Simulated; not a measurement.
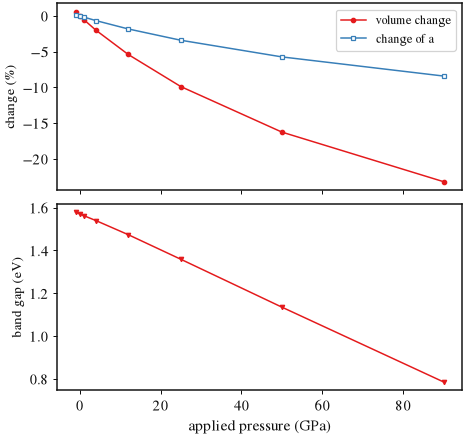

The plot gives the computed volume change, band gap and change of a against applied pressure for TiPbO₃, space group Pm-3m (No. 221).

Cell as given: a = 3.919 Å, b = 3.919 Å, c = 3.919 Å, α = 90.00°, β = 90.00°, γ = 90.00°; 5 atoms.

Calculation: volume, enthalpy and cell of a crystal along a series of hydrostatic pressures at zero temperature, keeping its symmetry; changes are against the given cell; the k mesh follows the cell and the gap; plane waves with PAW datasets, Γ-centred k mesh. Level: PBEsol, no spin polarisation.

- wave cutoff: 420 eV
- occupations: Gaussian
- k mesh at zero pressure: 8×8×8
- smearing width at zero pressure: 0.02 eV

The change of b equals the change of a; the change of c equals the change of a.

**How does the volume change vary with applied pressure?**

It falls from 0.54 % at applied pressure −1 GPa to −23.21 % at 90 GPa.

**What happens to the gap?**

It stays open and runs from 1.579 eV at applied pressure −1 GPa to 0.785 eV at 90 GPa.

Limits of the calculation: far from the equilibrium volume.

The computed values:

```json
{"applied pressure (GPa)": "-1", "volume change (%)": "0.54", "band gap (eV)": "1.579", "change of a (%)": "0.18"}
{"applied pressure (GPa)": "0", "volume change (%)": "0.00", "band gap (eV)": "1.571", "change of a (%)": "0.00"}
{"applied pressure (GPa)": "1", "volume change (%)": "-0.53", "band gap (eV)": "1.563", "change of a (%)": "-0.18"}
{"applied pressure (GPa)": "4", "volume change (%)": "-2.01", "band gap (eV)": "1.540", "change of a (%)": "-0.67"}
{"applied pressure (GPa)": "12", "volume change (%)": "-5.41", "band gap (eV)": "1.474", "change of a (%)": "-1.84"}
{"applied pressure (GPa)": "25", "volume change (%)": "-9.90", "band gap (eV)": "1.359", "change of a (%)": "-3.42"}
{"applied pressure (GPa)": "50", "volume change (%)": "-16.27", "band gap (eV)": "1.135", "change of a (%)": "-5.75"}
{"applied pressure (GPa)": "90", "volume change (%)": "-23.21", "band gap (eV)": "0.785", "change of a (%)": "-8.43"}
```

Timing: 8 timed runs behind this (inputs of 5 atoms) took 6.2 to 21 s of wall time each (median 10 s), on one thread of Arm Neoverse V2. Among them: PBEsol cell relaxation, 21 s. Launch command: `dft run input.yaml --threads 1 --pin off --max-ram 2560MiB --backend cpu --events-out ev --progress --plain --runs-dir out`. The hosts were shared, and the program was a development build.
